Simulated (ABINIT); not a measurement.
System: AgI (space group F-43m).

Calculation (ABINIT 10.8.3): plane-wave DFT, no spin polarisation; energies at scaled volumes of the given cell, shape and fractions fixed, counted from the fit's minimum, third-order Birch-Murnaghan fit. All runs: no spin polarisation.

k mesh 7×7×7; occupations Fermi–Dirac; smearing width 0.05 eV.

Settings that differ: PBEsol: wave cutoff 1120 eV, potentials PseudoDojo-NC-SR-PBEsol-v0.4.1-standard; LDA: wave cutoff 463 eV, potentials JTH-PAW-LDA-v2.0.

Predict the energy against volume, with one curve for each functional. The cases: PBEsol; LDA.

The fitted equilibrium volumes, smallest first, are LDA 32.291, PBEsol 33.692 Å³/atom. The fitted bulk moduli, smallest first, are PBEsol 34.2, LDA 41.6 GPa.

PBEsol:
```json
{"volume (Å³/atom)": "31.87", "energy (meV/atom)": "11.88"}
{"volume (Å³/atom)": "32.55", "energy (meV/atom)": "4.48"}
{"volume (Å³/atom)": "33.22", "energy (meV/atom)": "0.71"}
{"volume (Å³/atom)": "33.90", "energy (meV/atom)": "0.14"}
{"volume (Å³/atom)": "34.58", "energy (meV/atom)": "2.37"}
{"volume (Å³/atom)": "35.26", "energy (meV/atom)": "7.04"}
{"volume (Å³/atom)": "35.94", "energy (meV/atom)": "13.88"}
```

LDA:
```json
{"volume (Å³/atom)": "31.87", "energy (meV/atom)": "0.74"}
{"volume (Å³/atom)": "32.55", "energy (meV/atom)": "0.26"}
{"volume (Å³/atom)": "33.22", "energy (meV/atom)": "3.29"}
{"volume (Å³/atom)": "33.90", "energy (meV/atom)": "9.40"}
{"volume (Å³/atom)": "34.58", "energy (meV/atom)": "18.18"}
{"volume (Å³/atom)": "35.26", "energy (meV/atom)": "29.30"}
{"volume (Å³/atom)": "35.94", "energy (meV/atom)": "42.44"}
```

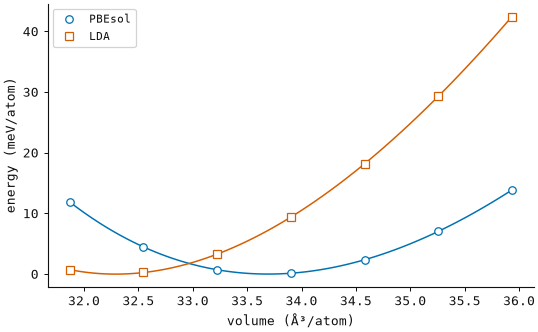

Limits of the calculation: pressures at fixed basis lie under the slope of the energies.

Wall time of the runs with 2 atoms in the input: LDA equation of state, 25 s; PBEsol equation of state, 2.8 min. They ran on 4 MPI ranks of Arm Neoverse V1. Launch command: `mpirun --bind-to none -np 4 abinit run.abi > log 2>&1`. The times give a sense of scale, and aren't a controlled comparison. The hosts were shared with other jobs.
